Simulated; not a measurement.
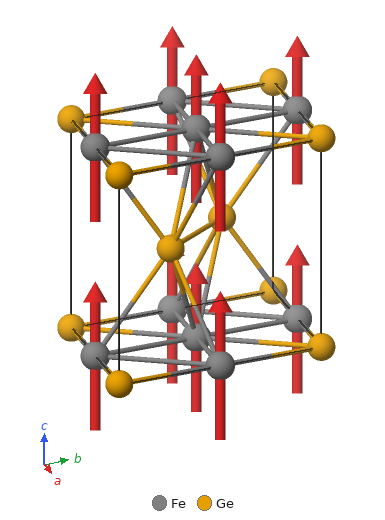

Crystal structure, ball-and-stick style, seen slightly off an axis. Atoms at the boundary of the simulation cell (the box) are drawn once for each face, edge or corner they touch. Arrows are the site magnetic moments above 0.25 μB; longer means larger, and red and blue are up and down (without spin-orbit coupling the axis itself is arbitrary).

This is the state reached for FeGe. All computed values are from DFT PBEsol, scalar-relativistic, plane waves, PAW. Settings: a basis cut at 420 eV, a 12×12×10 sampling of the Brillouin zone, Gaussian smearing of 0.1 eV, collinear spins.

How are the moments ordered?

Ferromagnetic (within this cell). Site moments: 3 Fe +1.2 μB. The net spin moment of the whole cell is 3.5 μB.

Origin of the cell: a structure listed in the Materials Project. It was relaxed at fixed volume with the program, DFT PBEsol, scalar-relativistic, plane waves, PAW.

At this level of theory the run's own cell isn't at rest (compressed, at 12 GPa), so its distances can differ from those at equilibrium, the more so the softer the solid, and its magnetic state may change on relaxation.

Time and hardware: a run of the PBEsol fixed-volume relaxation behind this (6 atoms in its input) took 89 s of wall time on 2 threads of Intel Xeon 6975P-C (Granite Rapids), with a peak memory of 1 GiB. The host was shared, so the time is rough. The program was a development build.
